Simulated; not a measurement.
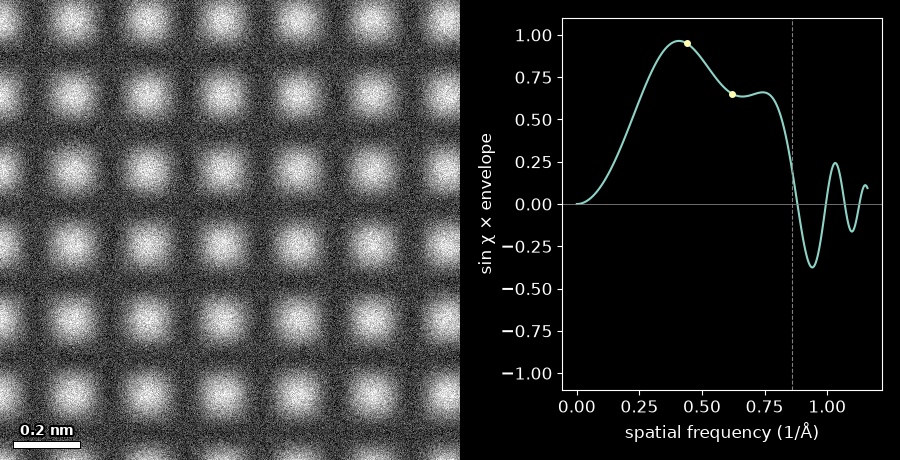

HRTEM-like image of Ag (Im-3m, No. 229) along [001]. Simulated in the weak-phase-object approximation with neutral-atom potentials: 80 kV, Cs = −13 µm, defocus +88 Å (negative is underfocus), defocus spread 12 Å, aperture 0.86 1/Å. Shot noise was added. Structure used: coordinates from a relaxation with DFT PBEsol, scalar-relativistic, plane waves, PAW.

The plot gives the contrast transfer function, the aperture (dashed) and the crystal's spatial frequencies that carry visible contrast (dots).

**What point resolution do these settings give, and which lattice spacings pass?**

About 1.2 Å (0.66 |Cs|^(1/4) λ^(3/4) with λ = 0.0418 Å). The spacings that carry visible contrast are {110} at 2.28 Å, {200} at 1.61 Å.

**Do the atom columns appear dark or bright, and why?**

Bright. With negative Cs and overfocus sin χ is positive over the pass band, so the strongest columns (Ag) come out brighter than the background.

Cost: the PBEsol cell relaxation behind this took 13 s of wall time on one thread (processor not recorded). The program was a development build.
